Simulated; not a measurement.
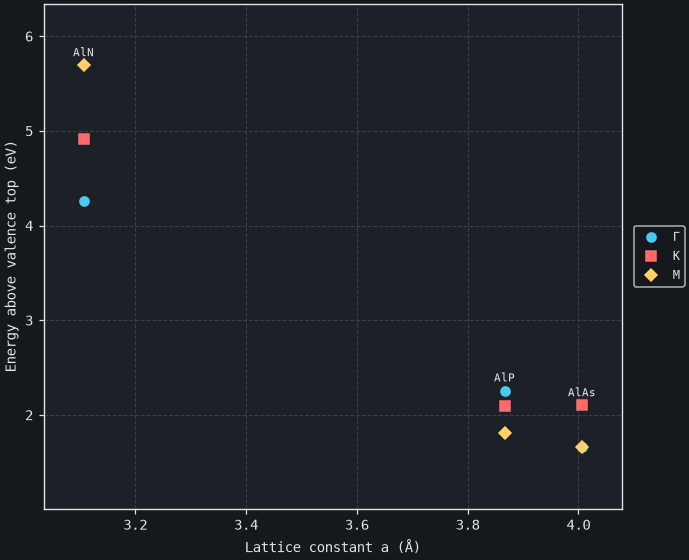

Lowest conduction level at each named k point, counted from the valence-band top at Γ, for three wurtzite crystals against the lattice constant, each in a cell relaxed with r2SCAN. All by the program with LDA, without spin-orbit coupling, no moments; potentials: built-in PAW set.

**How does the value at Γ change from N to As?**

AlN 4.26, AlP 2.26 and AlAs 1.66 eV: it falls at each step to the heavier element.

```
compound  a (Å)   k mesh  Γ (eV)  K (eV)  M (eV)  smallest gap found (eV)
     AlN  3.107  12×12×6    4.26    4.92    5.69                     4.26
     AlP  3.867  12×12×4    2.26    2.10    1.81                     1.81
    AlAs  4.006  12×12×4    1.66    2.10    1.66                     1.59
```

The PAW data sets were made with another functional. LDA, GGA and most meta-GGA functionals understate gaps. The usual form of AlP is zincblende. AlAs: spin-orbit coupling is left out, which matters for As. The usual form of AlAs is zincblende. In AlAs the smallest gap lies off the points plotted.

Run times: 3 timed runs behind this (LDA single point; inputs of 4 atoms) took 0.95 to 12 s of wall time each, on 2 threads of various AMD EPYC and Arm Neoverse processors. The hosts were shared, so the times are rough. The program was a development build.
